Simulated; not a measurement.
ZnSe: geometry relaxation (part 1 of 2)

The run: geometry relaxation of ZnSe (12 atoms in the cell). Method and program: DFT r2SCAN, scalar-relativistic, plane waves, PAW, no spin polarisation.

The structure derives from a Materials Project entry. It belongs to a series of runs on one base structure; here: 6 of 6 O sites taken by Se, cell and atoms relaxed. Figures and captions count atoms from 1; the log counts them from 0 in places.

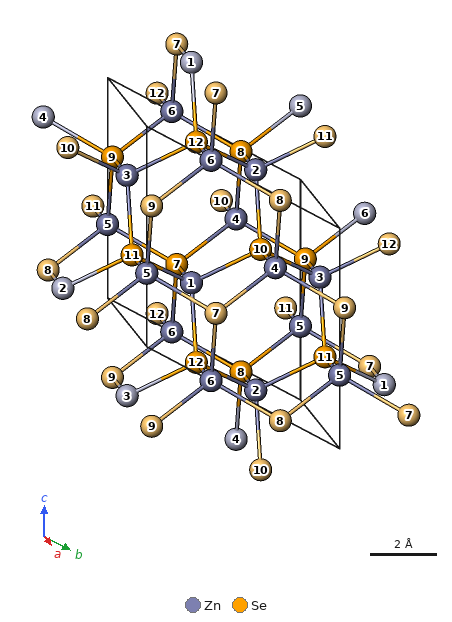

The structure as given in the input (ball-and-stick view of the cell of the calculation, seen slightly off an axis; neighbours outside the cell are drawn fainter; atoms are numbered from 1 in the order of the input). An atom can appear more than once, as a periodic image.

**Input**
```yaml
crystal:
  lattice:
    - [0.0, 0.0, -6.5699115257]
    - [-6.0004873656, -3.4643829958, 0.0]
    - [0.0, 6.9287659916, 0.0]
  atoms:
    - { symbol: Zn, position: [0.4968711172, 0.3333333333, 0.3333333333] }
    - { symbol: Zn, position: [0.4968711172, 0.6666666667, 0.0] }
    - { symbol: Zn, position: [0.4968711172, 0.0, 0.6666666667] }
    - { symbol: Zn, position: [0.9968711172, 0.6666666667, 0.6666666667] }
    - { symbol: Zn, position: [0.9968711172, 0.0, 0.3333333333] }
    - { symbol: Zn, position: [0.9968711172, 0.3333333333, 0.0] }
    - { symbol: Se, position: [0.1228188828, 0.3333333333, 0.3333333333] }
    - { symbol: Se, position: [0.1228188828, 0.6666666667, 0.0] }
    - { symbol: Se, position: [0.1228188828, 0.0, 0.6666666667] }
    - { symbol: Se, position: [0.6228188828, 0.6666666667, 0.6666666667] }
    - { symbol: Se, position: [0.6228188828, 0.0, 0.3333333333] }
    - { symbol: Se, position: [0.6228188828, 0.3333333333, 0.0] }
basis:
  ecutwfc: 500
kpoints:
  mp_grid: { grid: [6, 6, 6] }
hamiltonian:
  xc: r2scan
scf:
  occupations: { method: gaussian, width: 0.02 }
output:
  forces: true
  stress: true
  eigenvalues: true
relax:
  adjacent_minimum: "off"
  f_tol: 0.015
  max_steps: 60
  cell: { stress_tol: 0.15 }
```

Hardware: 2 threads of Intel Xeon @ 2.50GHz (Skylake/Cascade Lake), 189 GiB of memory available, shared host.

Command:
```bash
dft run input.yaml --threads 2 --pin off --max-ram 5120MiB --backend cpu --events-out ev --progress --plain --runs-dir out
```

**The program's output**
```
Engine: dft, x86_64-unknown-linux-gnu
Pseudopotentials: kind: paw
Pseudopotential: Zn, paw, valence charge 12, recommended cutoff 500 eV (meta_gga), Zn.paw
Pseudopotential: Se, paw, valence charge 16, recommended cutoff 500 eV (meta_gga), Se.paw
Functional definition: r2SCAN
  parameter k0 = 0.174
  parameter k1 = 0.065
  parameter a1 = 4.9479
  exchange = r2scan_x(k0 = k0, k1 = k1, a1 = a1)
  correlation = r2scan_c
Crystal: 12 atoms, lattice volume = 273.150 Å³
Basis set: ecut = 500 eV, 6911 PW (Γ), exchange–correlation on 192×216×216 points (64 copies of the dense FFT grid, shifted against one another)
Bands: 101, of which v1, the nominal top of the filled ones, is band 84 counted from 1 (83 counted from 0)
Symmetry: 36 space group operations
Space group: P63mc (ITA 186), of the structure as read, at distance tolerance 6.5e-5 Å
k-points: 28 of 216 (time reversal used)
Non-local potential: Zn, projectors of the file, l = 0: 2, l = 1: 2, l = 2: 3, l = 3: 1
Non-local potential: Se, projectors of the file, l = 0: 2, l = 1: 2, l = 2: 3, l = 3: 1
PAW form: soft (Blöchl's): semilocal exchange-correlation on the pseudo side does not see the compensation charge
PAW frozen core: Zn, regenerated for the run's functional (the file was generated under x = pbe(κ = 0.804, μ = 0.2195149727645171), c = pbe(β = 0.06672455060314922))
PAW frozen core: Se, regenerated for the run's functional (the file was generated under x = pbe(κ = 0.804, μ = 0.2195149727645171), c = pbe(β = 0.06672455060314922))
PAW one-centre angular grid: Zn, 590 points (default); XC on 261 of its mesh's 2673 points in the sphere
PAW one-centre angular grid: Se, 590 points (default); XC on 160 Gauss nodes
Initial density: superposition of atomic densities (neutral atoms: chi_scale 0, normalization atom), corrected by the library's trained network
Initial wavefunctions: pseudopotential atomic-orbital guess
Functional: x = r2scan, c = r2scan; τ floored in thin density (d = 2e-4 eV/Å³)
SCF iter   1: F=—  HF=-52832.965154 eV  |F-HF|=—  |Δ(HF+E_count)|=         —  Δρ=1.40e-2  dr2=2.51e-1  dr2_τ=3.41e-2  ethr=1.77e-3  ⟨swp⟩=6.1  Hψ=11228  notcnv=0  defer=15
preconditioner: auto → Resta (q_TF=auto, 2.516 Å⁻¹)  ε∞=4.9  [insulator: Δε(μ)=1.911 eV  Ē_g=11.760 eV  σ=0.020 eV  W_gap=1.00  n_scr=70 (ndim 8)  ℏωp=23.3 eV  f_vac=0.113  D(μ)=0.00/eV (n_scr^D=0)  ε∞_Penn≈4.9]
SCF iter   2: F=—  HF=-52832.952056 eV  |F-HF|=—  |Δ(HF+E_count)|=   1.31e-2  Δρ=2.03e-3  dr2=1.14e-2  dr2_τ=1.12e-3  ethr=1.49e-4  ⟨swp⟩=2.2  Hψ=4805  notcnv=0  defer=301
SCF iter   3: F=—  HF=-52832.945432 eV  |F-HF|=—  |Δ(HF+E_count)|=   6.62e-3  Δρ=3.03e-3  dr2=1.29e-2  dr2_τ=5.05e-5  ethr=6.81e-6  ⟨swp⟩=2.0  Hψ=4070  notcnv=0  defer=301
SCF iter   4: F=—  HF=-52832.944567 eV  |F-HF|=—  |Δ(HF+E_count)|=   8.66e-4  Δρ=1.04e-3  dr2=1.90e-3  dr2_τ=1.58e-5  ethr=6.81e-6  ⟨swp⟩=2.4  Hψ=4748  notcnv=0  defer=301
SCF iter   5: F=—  HF=-52832.944277 eV  |F-HF|=—  |Δ(HF+E_count)|=   2.90e-4  Δρ=2.09e-4  dr2=1.13e-4  dr2_τ=2.62e-6  ethr=1.13e-6  ⟨swp⟩=2.0  Hψ=4877  notcnv=0  defer=301
SCF iter   6: F=—  HF=-52832.944343 eV  |F-HF|=—  |Δ(HF+E_count)|=   6.62e-5  Δρ=9.29e-5  dr2=2.05e-5  dr2_τ=1.60e-7  ethr=6.71e-8  ⟨swp⟩=2.0  Hψ=4001  notcnv=0  defer=301
SCF iter   7: F=—  HF=-52832.944367 eV  |F-HF|=—  |Δ(HF+E_count)|=   2.36e-5  Δρ=1.45e-5  dr2=3.88e-7  dr2_τ=9.27e-9  ethr=1.22e-8  ⟨swp⟩=2.0  Hψ=4039  notcnv=0  defer=301
SCF iter   8: F=-52832.944367 eV  HF=-52832.944367 eV  |F-HF|=4.74e-9  |Δ(HF+E_count)|=   3.41e-7  Δρ=5.12e-6  dr2=6.54e-8  dr2_τ=6.19e-10  ethr=5.95e-11  ⟨swp⟩=9.3  Hψ=13116  notcnv=0
SCF 1 converged in 8 iterations: F = -52832.944367 eV  dr2 = 6.54e-8
  greatest PAW one-centre occupation: 1.000 electrons in one spin orbital (limit 2), on the Se atom at site 11 (counted from 0), in its partial waves of l = 2
relax step   1: F+E_penalty+E_count = -52832.94436706 eV  Δ(F+E_penalty+E_count) = +0.000e0 eV  max|allowed force component| = 9.684e-4 eV/Å  Δτ_max = 0.0000 Å  P = -0.019 GPa  Ω = 273.150 Å³  (8 SCF iters, dr2 threshold 1.00e-7 eV, accepted)
Initial density: handed on by an earlier stage of this run
Initial wavefunctions: pseudopotential atomic-orbital guess (no wavefunctions were taken with the density)
iter 1 solved again at ethr=2.53e-8 eV; its pass at ethr=3.10e-3 eV (dr2=4.25e-5 eV) is discarded
SCF iter   1: F=—  HF=-52832.944348 eV  |F-HF|=—  |Δ(HF+E_count)|=         —  Δρ=5.12e-6  dr2=6.58e-8  dr2_τ=6.34e-10  ethr=2.53e-8  ⟨swp⟩=3.1  Hψ=19814  notcnv=0
preconditioner: auto → Resta (q_TF=auto, 2.516 Å⁻¹)  ε∞=5.1  [insulator: Δε(μ)=1.918 eV  Ē_g=11.587 eV  σ=0.020 eV  W_gap=1.00  n_scr=70 (ndim 8)  ℏωp=23.3 eV  f_vac=0.114  D(μ)=0.00/eV (n_scr^D=0)  ε∞_Penn≈5.1]
SCF iter   2: F=—  HF=-52832.944367 eV  |F-HF|=—  |Δ(HF+E_count)|=   1.89e-5  Δρ=2.70e-6  dr2=2.20e-8  dr2_τ=3.00e-10  ethr=3.92e-11  ⟨swp⟩=2.0  Hψ=5150  notcnv=0
SCF iter   3: F=—  HF=-52832.944367 eV  |F-HF|=—  |Δ(HF+E_count)|=   1.13e-8  Δρ=1.68e-6  dr2=5.04e-9  dr2_τ=5.89e-11  ethr=1.31e-11  ⟨swp⟩=2.0  Hψ=4172  notcnv=0
SCF iter   4: F=-52832.944367 eV  HF=-52832.944367 eV  |F-HF|=2.91e-11  |Δ(HF+E_count)|=  2.33e-10  Δρ=4.22e-7  dr2=4.83e-10  dr2_τ=1.25e-11  ethr=1.00e-12  ⟨swp⟩=3.0  Hψ=11076  notcnv=0
SCF 2 converged in 4 iterations: F = -52832.944367 eV  dr2 = 4.83e-10
  greatest PAW one-centre occupation: 1.000 electrons in one spin orbital (limit 2), on the Se atom at site 8 (counted from 0), in its partial waves of l = 2
relax step   2: F+E_penalty+E_count = -52832.94436708 eV  Δ(F+E_penalty+E_count) = -1.566e-8 eV  max|allowed force component| = 9.684e-4 eV/Å  Δτ_max = 0.0000 Å  P = -0.019 GPa  Ω = 273.150 Å³  stress off target by 3.53e-2 GPa  SCF on the basis re-selected at this cell (its energy is not comparable with the rows above)  (4 SCF iters)
```

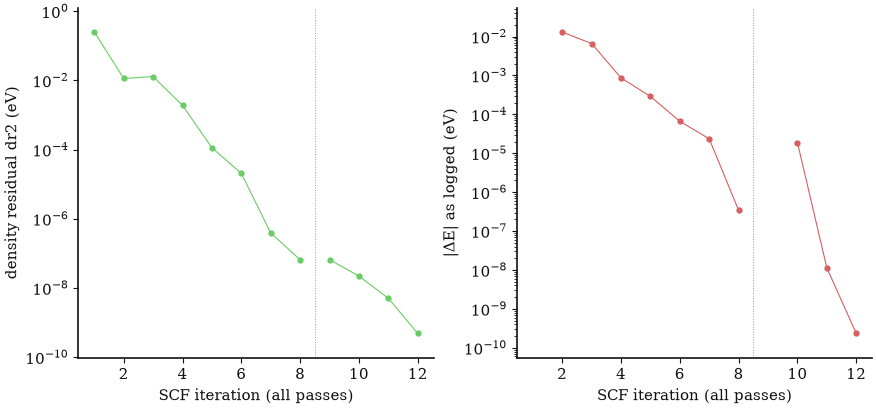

Convergence of the self-consistent field: density residual dr2 and size of the energy change against the SCF iteration. The dotted lines part the SCF passes of the relaxation: geometry steps, rejected trials and re-solves on a re-selected basis. The passes take 8 and 4 iterations.

```
basis re-selected at this cell: Δ(F+E_penalty+E_count) = -1.566e-8 eV, ΔP = +0.000 GPa vs the last step (what re-selecting the basis moved, of the pressure what is left beyond the Pulay correction that the steps carried, after the strain that the cell walked since its last selection, with what the two solves' SCF thresholds leave and, on support functions, any second-order correction that the steps lacked; it is no measure of the basis error at this ecutwfc). This SCF's stress stands 3.53e-2 GPa from its target on what of the cell is left free (relax.cell.stress_tol is 1.50e-1 GPa) and its largest allowed force component is 9.68e-4 eV/Å (relax.f_tol is 1.50e-2 eV/Å): within both
SCF converged after 4 iterations
Free energy (F): -52832.944367 eV
Harris-Foulkes:  -52832.944367 eV  (|F-HF|=2.91e-11)
Internal energy: -52832.944367 eV  (E = F + TS)
E sigma→0 (E₀):  -52832.944367 eV
Fermi energy:    7.449399 eV
--- Per-component energies (eV) ---
  E_band       = -2398.386389
  E_kinetic    = 1497.419074
  E_local      = -26434.258903  (includes V_loc(G=0)·N_el)
  E_nonlocal   = 137.952277
  E_hartree    = 12266.430750
  E_xc         = -1333.293060
  E_vxc        = -955.532706  (∫ρ·V_xc dr)
  E_paw        = -22653.204585  (= ΣΔE_a)
  E_vpaw       = -1225.248904  (= ΣTr[D̂ρ^β])
  E_aug_tail   = -0.001466  (compensation charges beyond the density's cutoff)
  E_vtau       = 48.423063  (kinetic-family band-sum trace: ∫τ·v_τ [+ j·A + Jᵃ·Aᵃ] dr)
  E_ewald      = -16302.304121
  E_core_change = -11.684334  (= ΣΔE_core)
  E_smearing   = -0.000000  (= −TS)
  E_closure    = -0.000000  (closes the sum)
  Σ components = -52832.944367   (vs F -52832.944367, Δ=0.00e0)
--- Forces (eV/Å), atoms counted from 1 ---
  atom   1  Zn     0.00000000    -0.00000000    -0.00097170
  atom   2  Zn    -0.00000000    -0.00000000    -0.00097170
  atom   3  Zn    -0.00000000    -0.00000000    -0.00097170
  atom   4  Zn     0.00000000     0.00000000    -0.00097170
  atom   5  Zn    -0.00000000     0.00000000    -0.00097170
  atom   6  Zn    -0.00000000     0.00000000    -0.00097170
  atom   7  Se     0.00000000    -0.00000000     0.00096508
  atom   8  Se     0.00000000    -0.00000000     0.00096508
  atom   9  Se     0.00000000    -0.00000000     0.00096508
  atom  10  Se    -0.00000000     0.00000000     0.00096508
  atom  11  Se    -0.00000000     0.00000000     0.00096508
  atom  12  Se    -0.00000000     0.00000000     0.00096508
  max |Σ_I F_I| component: 3.97e-5 eV/Å
--- Stress (GPa, compression-positive) ---
       -0.035268       0.000000       0.000000
        0.000000      -0.035268       0.000000
        0.000000       0.000000       0.012557
  P = ⅓ Tr σ = -0.0193 GPa (-0.193 kbar)
--- Band table (eV; the first three rows and the last of 28) ---
```

Run time: the r2SCAN cell relaxation behind this (12 atoms in its input) took 3.8 min of wall time on 2 threads of Intel Xeon at 2.5 GHz (Skylake/Cascade Lake). The machine was shared, so the time is rough. The program was a development build.
